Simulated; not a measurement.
Input

```
crystal:
  lattice:
    - [-2.0261375591, 2.0261375591, 5.1813792081]
    - [2.0261375591, -2.0261375591, 5.1813792081]
    - [2.0261375591, 2.0261375591, -5.1813792081]
  atoms:
    - { symbol: Sn, position: [0.75, 0.25, 0.5] }
    - { symbol: Sn, position: [0.0, 0.0, 0.0] }
    - { symbol: O, position: [0.7975932601, 0.7975932601, 0.0] }
    - { symbol: O, position: [0.9524067399, 0.4524067399, 0.5] }
    - { symbol: O, position: [0.2024067399, 0.2024067399, 0.0] }
    - { symbol: O, position: [0.5475932601, 0.0475932601, 0.5] }
basis:
  ecutwfc: 420
kpoints:
  mp_grid: { grid: [10, 10, 10] }
hamiltonian:
  xc: pbe
scf:
  occupations: { method: gaussian, width: 0.05 }
output:
  forces: true
  stress: true
  eigenvalues: true
  write_density: true
  write_potential: true
  elf: true
  volumetric_format: npy
```

Launched as:

```sh
dft run input.yaml --threads 2 --pin off --max-ram 5120MiB --backend cpu --events-out ev --progress --plain --runs-dir out
```

Below, planes, directions and counts refer to the conventional cell (a = 4.05 Å, b = 4.05 Å, c = 10.36 Å, α = 90.00°, β = 90.00°, γ = 90.00°).

Space group I4₁/amd; a cell that goes back to a database of computed crystals (as listed there, or changed since), not necessarily the ambient phase.

Level of theory: DFT PBE, scalar-relativistic, plane waves, PAW.

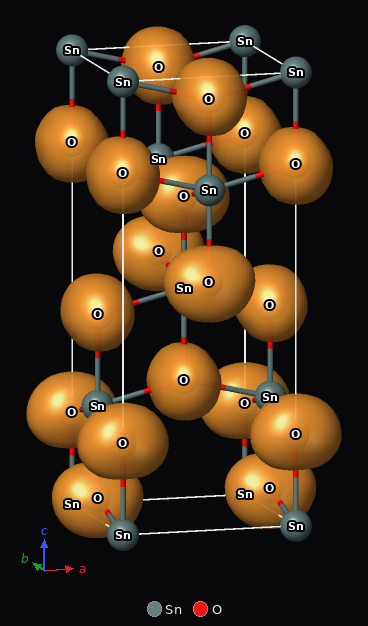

SnO2. Isosurface of the electron localisation function at 0.65 (orange), seen slightly off an axis. Core shells and regions of very low density are left out. Sticks mark near contacts.

Question: What do the ELF domains correspond to?

Answer: The ELF exceeds this value in eight regions wrapped around O (the valence shell of each), counted in one cell of 12 atoms. Regions shared between cells count once. Profiles from the grid: Sn–O (2.09 Å): the ELF peaks at about 0.80 in the valence shell of O, 0.6 Å from its nucleus, and is about 0.25 at the midpoint; no localised pair shows between them.

Time and hardware: the PBE single point behind this (6 atoms in its input) took 6.1 s of wall time on 2 threads of Intel Xeon 6975P-C (Granite Rapids), with a peak memory of 0.64 GiB. The host was shared, and the program was a development build.
